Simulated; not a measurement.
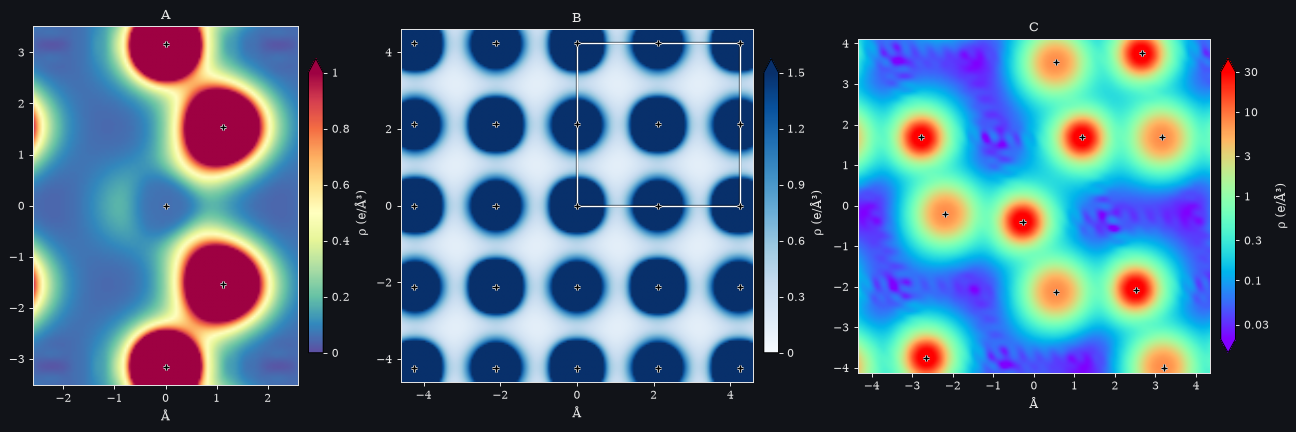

The valence pseudo-density of 3 systems, each on a plane through atoms (crosses mark nuclei in the plane).

These are results of DFT PBE, scalar-relativistic, plane waves, PAW, not measurements.

System 1: AlGaN$_{2}$, the (110) plane of the calculation cell. Space group P-4m2; a cell that goes back to a database of computed crystals (as listed there, or changed since), not necessarily the ambient phase.

```yaml
crystal:
  lattice:
    - [0.00000, 0.00000, 4.46314]
    - [-3.16827, 3.16827, 0.00000]
    - [-3.16827, -3.16827, 0.00000]
  atoms:
    - { symbol: Al, position: [0.50000, 0.50000, 0.00000] }
    - { symbol: Al, position: [0.50000, 0.00000, 0.50000] }
    - { symbol: Ga, position: [0.00000, 0.00000, 0.00000] }
    - { symbol: Ga, position: [0.00000, 0.50000, 0.50000] }
    - { symbol: N, position: [0.73827, 0.25000, 0.25000] }
    - { symbol: N, position: [0.73827, 0.75000, 0.75000] }
    - { symbol: N, position: [0.26173, 0.25000, 0.75000] }
    - { symbol: N, position: [0.26173, 0.75000, 0.25000] }
```

System 2: CoO, the (001) plane of the conventional cell. Space group Fm-3m; a cell that goes back to a database of computed crystals (as listed there, or changed since), not necessarily the ambient phase; spin-polarised.

System 3: Zn$_{17}$O$_{16}$ (cell charge +1, with a compensating background) (cell with a defect), the (001) plane of the calculation cell. Spin-polarised.

> Which map belongs to which system?

Panel A is system 1, AlGaN$_{2}$: the plane holds Al, Ga and N. Al–N (1.91 Å): the density is about 0.67 e/Å³ at the midpoint. Panel B is system 2, CoO: the plane holds Co and O. Co–O (2.12 Å): ρ is about 0.42 e/Å³ halfway. Panel C is system 3, Zn$_{17}$O$_{16}$: the plane holds Zn and O. Zn–O (1.93 Å): ρ at the midpoint is about 0.67 e/Å³.

Wall times: PBE cell relaxation (2 runs, 8 atoms), 21 to 29 s each on one thread of Intel Xeon 6975P-C (Granite Rapids); PBE relaxation (33 atoms), 38 s on 4 threads of Intel Xeon Platinum 8488C (Sapphire Rapids). Launch command of the longest: `dft run input.yaml --threads 4 --pin off --max-ram 6144MiB --backend cpu --events-out ev --progress --plain --runs-dir out`. This isn't a like-for-like benchmark. The hosts were shared, so the times are rough. The program was a development build.
